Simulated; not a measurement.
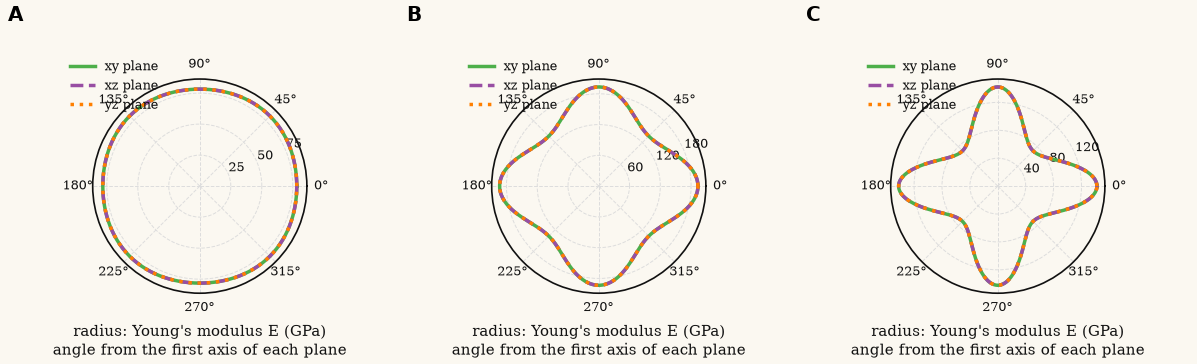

Each panel shows the Young's modulus as a function of direction in the xy, xz and yz planes for one of these solids: CdF₂, Fm-3m (No. 225), 13.0 Å³/atom; Li₂O, Fm-3m (No. 225), 8.4 Å³/atom; Li₂S, Fm-3m (No. 225), 15.3 Å³/atom.

Calculation: plane-wave DFT, no spin polarisation; elastic constants in Voigt order on the axes of the given cell. Level: PBE.

Which panel belongs to which solid?

Answer. A is Li₂S (E along x, y, z: 78.2, 78.2, 78.2 GPa); B is Li₂O (E along x, y, z: 193, 193, 193 GPa); C is CdF₂ (E along x, y, z: 142, 142, 142 GPa).

For CdF₂, limits of the calculation: cell stressed by over 3 GPa.

Timing: 3 timed runs behind this (PBE elastic-constant) needed 3.2 to 15 s of wall time each, on 2 threads of Intel Xeon Platinum 8259CL (Skylake/Cascade Lake) or Intel Xeon Platinum 8488C (Sapphire Rapids). Shared hosts; development build.
